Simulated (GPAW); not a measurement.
# HfB2 (P6/mmm) in GPAW: electron localisation function with PBEsol

Aim: the electron localisation function of HfB2 with PBEsol.

All numbers are computed with GPAW 26.7.0; they aren't measurements. Logs are shortened: lines on timing, memory, paths and dates and some standing lists are left out, and cuts for length are marked. The log counts tension as positive stress, the text compression.

**1. Starting point**

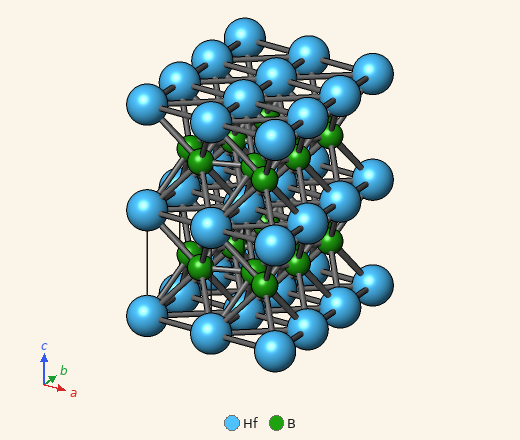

The structure, seen slightly off an axis (hafnium blue, boron green).

**2. Electron localisation function, PBEsol**

Contents of run.py:

```python
from ase import Atoms
from ase.dft.bandgap import bandgap
from ase.io import write
from ase.units import Bohr, GPa
from gpaw import GPAW, PW, setup_paths
from gpaw.elf import elf_from_dft_calculation

setup_paths.insert(0, '.')

atoms = Atoms(['Hf', 'B', 'B'],
              cell=[[3.14, 0.0, 0.0],
                    [-1.57, 2.7193197679, 0.0],
                    [0.0, 0.0, 3.48]],
              scaled_positions=[[0.0, 0.0, 0.0],
                                [0.6666666667, 0.3333333333, 0.5],
                                [0.3333333333, 0.6666666667, 0.5]],
              pbc=True)

calc = GPAW(mode=PW(680),
            xc='PBEsol',
            kpts={'size': (5, 5, 4), 'gamma': True},
            occupations={'name': 'fermi-dirac', 'width': 0.01},
            nbands=20,
            convergence={'density': 1e-05, 'energy': 1e-05},
            maxiter=150,
            txt='gpaw.txt')
atoms.calc = calc
energy = atoms.get_potential_energy()
forces = atoms.get_forces()
stress = atoms.get_stress()
calc.write('gs.gpw')
write('result.traj', atoms)
print(f'Energy: {energy:.6f} eV')
print('Forces (eV/A):')
print(forces.round(4))
print('Stress (GPa):', (stress / GPa).round(3))
print('Fermi level:', round(calc.get_fermi_level(), 4), 'eV')
print(f'Gap: {bandgap(calc)[0]:.4f} eV, direct: {bandgap(calc, direct=True)[0]:.4f} eV')

# fields on the real-space grid
write('density.cube', atoms, data=calc.get_pseudo_density() * Bohr**3)
write('potential.cube', atoms, data=calc.get_electrostatic_potential())
write('elf.cube', atoms, data=elf_from_dft_calculation(calc).data)
```

Potentials or basis: PAW data sets generated in the run's folder for this functional, pw.

Command:

```console
gpaw-setup -f PBEsol B Hf
OMP_NUM_THREADS=1 python run.py
```

gpaw.txt:

```text
__  _  _
 | _ |_)|_||  |
 |__||  | ||/\| - 26.7.0

Input parameters:
  mode=PW(ecut=680.0),
  convergence={'density': 1e-05, 'energy': 1e-05},
  kpts=MonkhorstPack(size=(5, 5, 4), gamma=True),
  maxiter=150,
  nbands=20,
  occupations=Occupations(name='fermi-dirac', width=0.01),
  xc=XC(name='PBEsol')

Diagonalizing LCAO Hamiltonian
Converting LCAO to pw mode

         B  B

       Hf

Atoms  # Å, Bohr magnetons
|   | symbol |         x |        y |        z |    initial magnetic moments |
|---|--------|-----------|----------|----------|-----------------------------|
| 0 |     Hf |  0.000000 | 0.000000 | 0.000000 | ( 0.0000,  0.0000,  0.0000) |
| 1 |      B |  1.570000 | 0.906440 | 1.740000 | ( 0.0000,  0.0000,  0.0000) |
| 2 |      B | -0.000000 | 1.812880 | 1.740000 | ( 0.0000,  0.0000,  0.0000) |

Unit cell  # Å
| periodic |         x |        y |        z |  lengths |     angles |
|----------|-----------|----------|----------|----------|------------|
|      yes |  3.140000 | 0.000000 | 0.000000 | 3.140000 |  90.000000 |
|      yes | -1.570000 | 2.719320 | 0.000000 | 3.140000 |  90.000000 |
|      yes |  0.000000 | 0.000000 | 3.480000 | 3.480000 | 120.000000 |

Number of symmetries: 24
Symmetry operations  # r_c * U_cc + t_c -> r_c
|    | kind |            matrix            |
|----|------|------------------------------|
|  0 |  σ   |  1, 1, 0,  0,-1, 0,  0, 0, 1 |
|  1 |  C2  |  1, 1, 0,  0,-1, 0,  0, 0,-1 |
|  2 |  C6  |  1, 1, 0, -1, 0, 0,  0, 0, 1 |
|  3 |  S6  |  1, 1, 0, -1, 0, 0,  0, 0,-1 |
|  4 |  E   |  1, 0, 0,  0, 1, 0,  0, 0, 1 |
|  5 |  σ   |  1, 0, 0,  0, 1, 0,  0, 0,-1 |
|  6 |  σ   |  1, 0, 0, -1,-1, 0,  0, 0, 1 |
|  7 |  C2  |  1, 0, 0, -1,-1, 0,  0, 0,-1 |
|  8 |  σ   |  0, 1, 0,  1, 0, 0,  0, 0, 1 |
|  9 |  C2  |  0, 1, 0,  1, 0, 0,  0, 0,-1 |
| 10 |  C3  |  0, 1, 0, -1,-1, 0,  0, 0, 1 |
| 11 |  S3  |  0, 1, 0, -1,-1, 0,  0, 0,-1 |
| 12 |  C6  |  0,-1, 0,  1, 1, 0,  0, 0, 1 |
| 13 |  S6  |  0,-1, 0,  1, 1, 0,  0, 0,-1 |
| 14 |  σ   |  0,-1, 0, -1, 0, 0,  0, 0, 1 |
| 15 |  C2  |  0,-1, 0, -1, 0, 0,  0, 0,-1 |
| 16 |  σ   | -1, 0, 0,  1, 1, 0,  0, 0, 1 |
| 17 |  C2  | -1, 0, 0,  1, 1, 0,  0, 0,-1 |
| 18 |  C2  | -1, 0, 0,  0,-1, 0,  0, 0, 1 |
| 19 |  i   | -1, 0, 0,  0,-1, 0,  0, 0,-1 |
| 20 |  C3  | -1,-1, 0,  1, 0, 0,  0, 0, 1 |
| 21 |  S3  | -1,-1, 0,  1, 0, 0,  0, 0,-1 |
| 22 |  σ   | -1,-1, 0,  0, 1, 0,  0, 0, 1 |
| 23 |  C2  | -1,-1, 0,  0, 1, 0,  0, 0,-1 |

BZ-sampling:
  Number of BZ points: 100
  Number of IBZ points: 15

  Monkhorst-Pack size: [5, 5, 4]
  Monkhorst-Pack shift: [0.0, 0.0, 0.125]

K-points  # in reciprocal-cell coordinates
|     |                                coordinates |     weight |
|-----|--------------------------------------------|------------|
|   0 | (  0.00000000,   0.00000000,   0.00000000) | 0.01000000 |
|   1 | (  0.00000000,   0.00000000,   0.25000000) | 0.02000000 |
|   2 | (  0.00000000,   0.00000000,   0.50000000) | 0.01000000 |
|   3 | (  0.20000000,   0.00000000,   0.00000000) | 0.06000000 |
|   4 | (  0.20000000,   0.00000000,   0.25000000) | 0.12000000 |
|   5 | (  0.20000000,   0.00000000,   0.50000000) | 0.06000000 |
|   6 | (  0.40000000,  -0.20000000,   0.00000000) | 0.06000000 |
|   7 | (  0.40000000,  -0.20000000,   0.25000000) | 0.12000000 |
|   8 | (  0.40000000,  -0.20000000,   0.50000000) | 0.06000000 |
|   9 | (  0.40000000,   0.00000000,   0.00000000) | 0.06000000 |
| ... |                                            |            |
|  14 | (  0.40000000,   0.40000000,   0.50000000) | 0.06000000 |

Plane wave coefficients: 1226
Cutoff: 680.0 eV

Spin-components: 1 (collinear spins)
Bands:           20
Projectors:      16
Spin-degeneracy: 2
Datatype:        complex128

Parallelization:
  kpt:    1
  domain: 1
  band:   1

Density:
  Valence electrons: 18.0
  Components: 1
  Grid points: [20 20 21]
  Charge: 0.0  # |e|

Potential:
  Grid points: [20 20 21]

species:
  Hf:
    name:    Hafnium
    Z:       72.0
    valence: 12
    core:    60
    charge:  0.0  # [|e|]
    compensation charges:
      type: gauss
      rc: 0.41  # [Å]
      lmax: 2
    cutoffs:
      filter: 2.36  # [Å]
      core: 4.02  # [Å]
    projectors
    | kind |    occ | energy [eV] | rcut [Å] |
    |------|--------|-------------|----------|
    |   5s |  2.000 |     -66.855 |    1.397 |
    |   6s |  2.000 |      -5.120 |    1.397 |
    |   5p |  6.000 |     -35.615 |    1.307 |
    |   6p |  0.000 |      -1.375 |    1.307 |
    |   5d |  2.000 |      -2.724 |    1.334 |
    |    d |        |      24.487 |    1.334 |

    Using partial waves for Hf as LCAO basis

  B:
    name:    Boron
    Z:       5.0
    valence: 3
    core:    2
    charge:  0.0  # [|e|]
    compensation charges:
      type: gauss
      rc: 0.20  # [Å]
      lmax: 2
    cutoffs:
      filter: 1.14  # [Å]
      core: 1.42  # [Å]
    projectors
    | kind |    occ | energy [eV] | rcut [Å] |
    |------|--------|-------------|----------|
    |   2s |  2.000 |      -9.361 |    0.635 |
    |   2p |  1.000 |      -3.555 |    0.635 |
    |    s |        |      17.850 |    0.635 |
    |    p |        |      23.657 |    0.635 |
    |    d |        |       0.000 |    0.635 |

    Using partial waves for B as LCAO basis

Reference energy: -411094.090009  # eV

eigensolver:
  PPCG
  Converge bands: occupied
  niter=2

density mixing:
  MSR1-Mixer
  Pratt-step length: 0.05
  Maximum mixing coefficient: 0.75
  Old densities: 10
  SVD Regularization: 0.005
  Good broyden scale: 1.0
  Trust region scale: 1.0
  Backstep threshold: 4.0
  History deletion threshold: 6.0
  Fourier metric: weight=20.0, sigma=0.015

occupation numbers:
  Fermi-Dirac:
    width: 0.0100  # eV

poisson solver:
  ecut: 5440.0  # eV

xc functional:
  name: PBEsol with 2 nearest neighbor stencil

convergence criteria:
- Maximum integral of absolute [dens]ity change: 1e-05 electrons / valence electron
- Maximum [total energy] change in last 3 cyles: 1e-05 eV / valence electron
- Maximum integral of absolute [eigenst]ate change: 4e-08 eV^2 / valence electron
maximum number of iterations: 150

SCF iterations
|iter     | |      energy | eigst |  dens |
|---------|-|-------------|-------|-------|
|iter:   1| |  -26.623361 | -0.04 |       |
|iter:   2| |  -26.340114 | -2.53 | -0.99 |
|iter:   3| |  -25.451962 | -1.55 | -1.04 |
|iter:   4| |  -25.462636 | -3.27 | -1.80 |
|iter:   5| |  -25.468419 | -4.02 | -2.13 |
|iter:   6| |  -25.468516 | -5.26 | -2.98 |
|iter:   7| |  -25.468518c| -7.04 | -3.95 |
|iter:   8| |  -25.468518c| -8.15c| -4.41 |
|iter:   9| |  -25.468518c| -8.67c| -5.16c|

Converged in 9 steps
Energy contributions relative to reference atoms: (reference = -411094.090009)

Energy contributions:
  Kinetic:          24.645939
  Coulomb:         -22.033316
  Zero:             -0.443721
  External:          0.000000
  Xc:              -27.637004
  Entropy:          -0.000832
  Spinorbit:         0.000000
  ----------------------------
  Free energy:     -25.468934
  Extrapolated:    -25.468518

dipole moment: (-5.682927, -9.843118, -12.596551)  # |e|*Ang

Fermi level: 12.295
Eigenvalues  # (at kpt = [0.000, 0.000, 0.000])
| band index |      eig [eV] | occ [0-2] |
|------------|---------------|-----------|
|          0 |       -48.999 |     2.000 |
|          1 |       -18.095 |     2.000 |
|          2 |       -17.588 |     2.000 |
|          3 |       -17.588 |     2.000 |
|          4 |        -1.164 |     2.000 |
|          5 |         9.508 |     2.000 |
[... 9 lines left out ...]
|         15 |        17.658 |     0.000 |
|         16 |        20.380 |     0.000 |
|        ... |               |           |
|         19 |        33.486 |     0.000 |

No gap
No difference between direct/indirect transitions

Forces  # eV/Ang
|       x |       y |       z |
|---------|---------|---------|
| 0.00000 | 0.00000 | 0.00000 |  # Hf   0
| 0.00000 | 0.00000 | 0.00000 |  # B    1
| 0.00000 | 0.00000 | 0.00000 |  # B    2

Stress tensor  # eV/Ang^3
|        x |        y |        z |
|----------|----------|----------|
| 0.014795 | 0.000000 | 0.000000 |
| 0.000000 | 0.014795 | 0.000000 |
| 0.000000 | 0.000000 | 0.032161 |

# Writing to gs.gpw (mode='')
```

It took 13 s on 1 thread of Arm Neoverse V1, shared host; peak memory 0.15 GiB.

Results:

```yaml
Free_energy: -25.4689 eV
Pressure: -3.3 GPa
Band_gap_on_the_k_mesh: none (metal or under the smearing width)
```

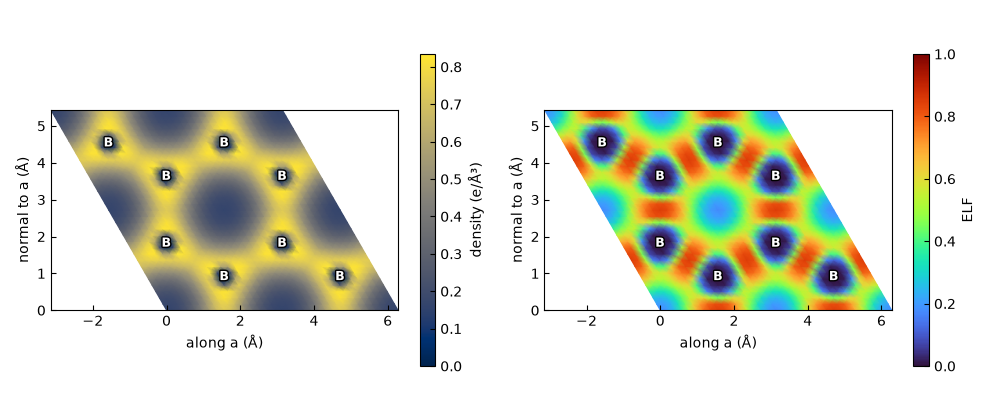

Density (left) and ELF (right) in the ab plane at z = 0.500 (fractional), which holds B. Only atoms in the plane are labelled. Both are smooth PAW fields of the valence electrons: close to the nuclei they are not physical.

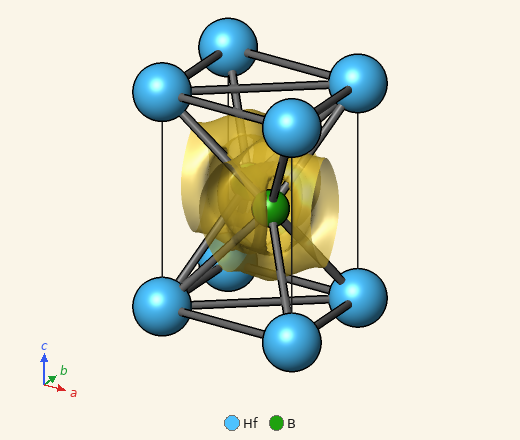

Surface of ELF = 0.61, just under the lower of the main maxima, in one cell; it is cut at the cell's faces.

ELF peaks at 0.85 on the B–B line, 0.9 Å from B; 0.67 beside B, off the lines to its neighbours, 1.0 Å from B.

Caveat: the k mesh is coarse (spacing up to 0.46 Å⁻¹), so the values aren't converged; the cutoff is short for stress and forces, so pressures can be off by a GPa or more.
